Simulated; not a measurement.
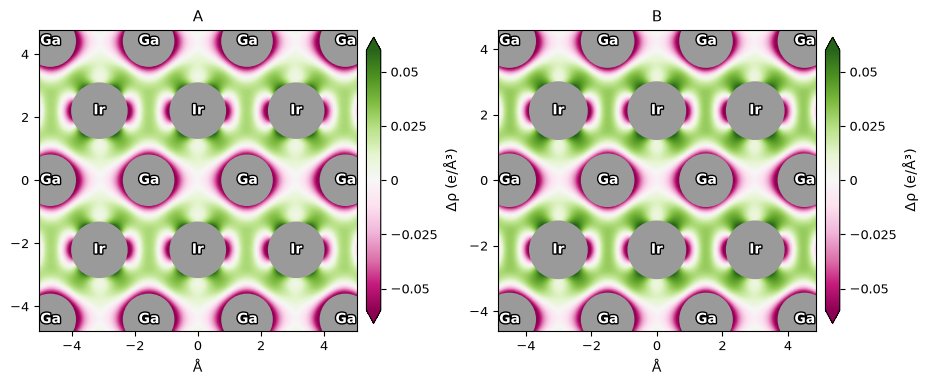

GaIr: deformation density on the (101̄) plane of the conventional cell at two volumes, with the same fractional coordinates and one colour scale. Grey discs cover the cores.

Space group Pm-3m.

The calculation used an electronic-structure code, DFT PBE, scalar-relativistic, plane waves, PAW.

**How do the two volumes compare, and how does the bonding charge respond?**

A is the larger cell: A has 112 % of the volume of B.
From B to A, Ga–Ir goes from 2.60 to 2.70 Å, and Δρ at its midpoint from +0.04 to +0.03 e/Å³.
From B to A, Ir–Ir goes from 3.00 to 3.12 Å, and Δρ at its midpoint from +0.031 to +0.026 e/Å³.
The pressure is 13 GPa in B and −11 GPa in A.
The rearranged charge is 0.20 e an atom in B and 0.20 e in A.

Run times: 24 s (base cell) and 22 s (scaled cell), on 1 thread of Arm Neoverse N1, on a shared host.
